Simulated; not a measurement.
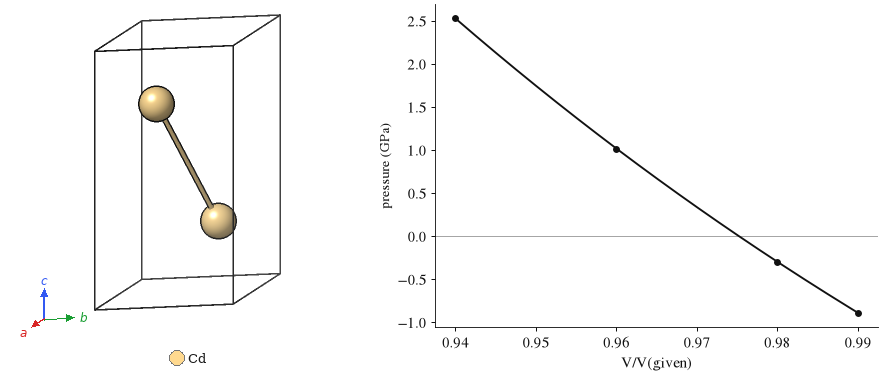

The figure shows the pressure against V/V(given) for Cd, space group P6_3/mmc (No. 194). The conventional cell is drawn beside the plot.

Starting cell:
```cif
data_structure
_symmetry_space_group_name_H-M 'P 1'
_symmetry_Int_Tables_number 1
_cell_length_a 2.9789
_cell_length_b 2.9789
_cell_length_c 5.6177
_cell_angle_alpha 90.000
_cell_angle_beta 90.000
_cell_angle_gamma 119.999
_cell_volume 43.17
loop_
_atom_site_label
_atom_site_type_symbol
_atom_site_fract_x
_atom_site_fract_y
_atom_site_fract_z
_atom_site_occupancy
Cd1 Cd 0.33333 0.66667 0.25000 1
Cd2 Cd 0.66667 0.33333 0.75000 1
```

How it was computed, with an electronic-structure code: periodic Kohn-Sham DFT of a crystal at fixed atoms, scaled to the stated factor times the given cell; pressure positive in compression. Level: PBEsol.

method frozen-core PAW; relativity scalar; k mesh 14×14×7; occupations Fermi–Dirac; smearing width 0.05 eV; wave cutoff 420 eV; PAW set soft_2.

V(given) is 21.59 Å³/atom.

From this curve and the settings, what does the calculation give for the largest field gradient Vzz at the same points?

The largest field gradient Vzz falls from 8.204 1e21 V/m² at V/V(given) 0.94 to 7.624 1e21 V/m² at 0.99.

```
V/V(given)  largest field gradient Vzz (1e21 V/m²)
      0.94                                   8.204
      0.96                                   7.975
      0.98                                   7.742
      0.99                                   7.624
```

Keep in mind: PAW files made with PBE; field gradient without spin-orbit coupling on heavy atoms; no gap: field gradients move with the k mesh; the atomic fractions, and in a volume scan the shape, are frozen while scaling, which makes layered, chain and framework solids too stiff.

Timing: 4 timed runs behind this (inputs of 2 atoms) took 2.4 to 3 s of wall time each, on one thread of Intel Xeon 6975P-C (Granite Rapids). Launch command: `dft run input.yaml --threads 1 --pin off --max-ram 3072MiB --backend cpu --events-out ev --progress --plain --runs-dir out`. The hosts were shared, so the times are rough. The program was a development build.
